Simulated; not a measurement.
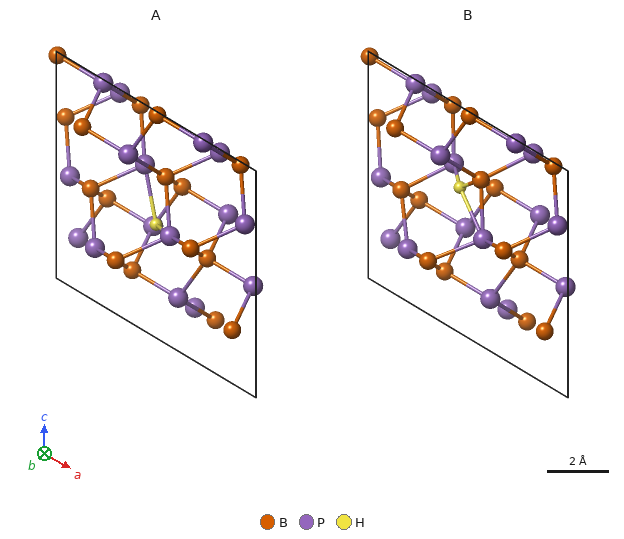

Two geometries of a defect cell of composition B16P16H (cell charge +1), drawn at one scale. One is the start of a relaxation, the other its converged end. The picture is a ball-and-stick view of the cell of the calculation (origin shifted), seen along the b axis.

All numbers below come from DFT PBE, scalar-relativistic, plane waves, PAW. Set-up: plane-wave cutoff 420 eV; k-point mesh 2 × 2 × 2; occupations gaussian; smearing width 0.02 eV; mesh shifted by (0.5, 0.5, 0.5); no spin polarisation; atoms relaxed in a fixed cell; force threshold 0.02 eV/Å; at most 60 steps.

Question: Which one is relaxed?

Answer: Structure B is the relaxed one. Case: H interstitial, charge +1, atoms relaxed. After 15 accepted moves (16 points after the start) the energy has fallen by 1.210 eV per cell of the calculation. Largest force component: 0.38 eV/Å at the start, 0.011 eV/Å at the end. 1 step only repeated the SCF at the same geometry. The H atom moves most: 1.55 Å along [−1 −1 3]. By element the largest moves are H 1.55 Å, P 0.32 Å, B 0.27 Å. The cell stays as it was. Near-neighbour distances that change, for instance: B–H 2.370 → 1.289 Å, B–P 1.964 → 2.543 Å, H–P 2.010 → 1.503 Å, H–P 2.044 → 2.149 Å. Bond angles that change, for instance: P–B–P 109.1° → 99.4°, B–P–B 109.1° → 100.9°, P–B–P 109.1° → 101.7°. Cost: 2.2 min on 4 threads of Arm Neoverse V1 (shared host), peak memory 0.99 GiB.

Limits of the set-up: the periodic images lie only 7.7 Å apart, so the values are limited by the cell's size; the cell is charged, on a uniform background, and energies carry no finite-size correction.
